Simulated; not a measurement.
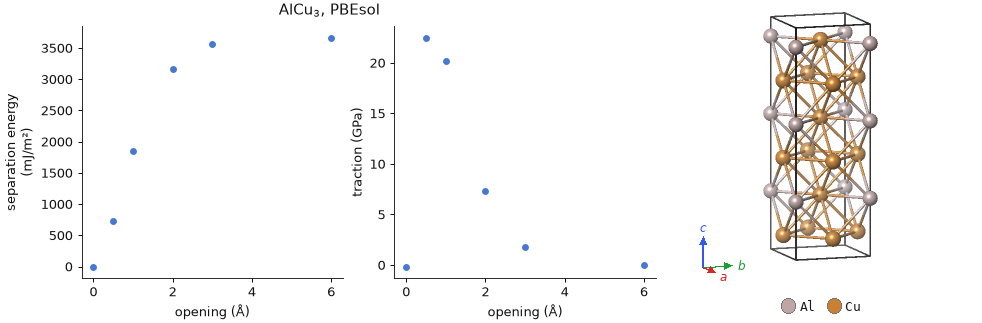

Calculation: rigid opening of a crystal across a plane by lengthening cell vector c along the normal, one cut a cell, unrelaxed, by plane-wave density functional theory with PAW datasets, free energies less that of the undisturbed cell; scalar-relativistic. Level: PBEsol, no spin polarisation.

| setting | value |
| --- | --- |
| wave cutoff | 420 eV |
| k mesh | 13×13×5 |
| occupations | Gaussian |
| smearing width | 0.15 eV |
| k shift | (0, 0, 0) (mesh steps) |
| start | relaxed |
| height of the cut | 0 (fraction of cell vector c) |

Structure:
```
CELL_PARAMETERS angstrom
0.00000 -3.63187 0.00000
0.00000 0.00000 -3.63187
10.89561 0.00000 0.00000
ATOMIC_POSITIONS crystal
Al 0.00000 0.00000 0.24998
Al 0.00000 0.00000 0.58332
Al 0.00000 0.00000 0.91665
Cu 0.50000 0.00000 0.08332
Cu 0.50000 0.00000 0.41665
Cu 0.50000 0.00000 0.74998
Cu 0.00000 0.50000 0.08332
Cu 0.00000 0.50000 0.41665
Cu 0.00000 0.50000 0.74998
Cu 0.50000 0.50000 0.91665
Cu 0.50000 0.50000 0.24998
Cu 0.50000 0.50000 0.58332
```

Separation energy and traction against opening for AlCu₃, space group Pm-3m (No. 221). The cell is drawn beside the plot.

The energy levels off at about 3670 mJ/m², the work of separating the two rigid halves, or 1830 mJ/m² for each new face on average. The separation energy rises from 0.0 mJ/m² at opening 0.0 Å to 3665.6 mJ/m² at 6.0 Å. The traction goes from −0.15 GPa at opening 0.0 Å to 0.01 GPa at 6.0 Å, not monotonically, with a high of 22.49 GPa at 0.5 Å. The greatest sampled traction is 22.5 GPa. The opening at greatest traction is 0.5 Å.

Cost: 6 of the runs behind this (PBEsol single point; inputs of 12 atoms) needed 53 s to 2.9 min of wall time each (median 2.4 min), on 2 threads of Arm Neoverse V1. Launch command: `dft run input.yaml --threads 2 --pin off --max-ram 5120MiB --backend cpu --events-out ev --progress --plain --runs-dir out`. The hosts were shared with other jobs. The program was a development build.
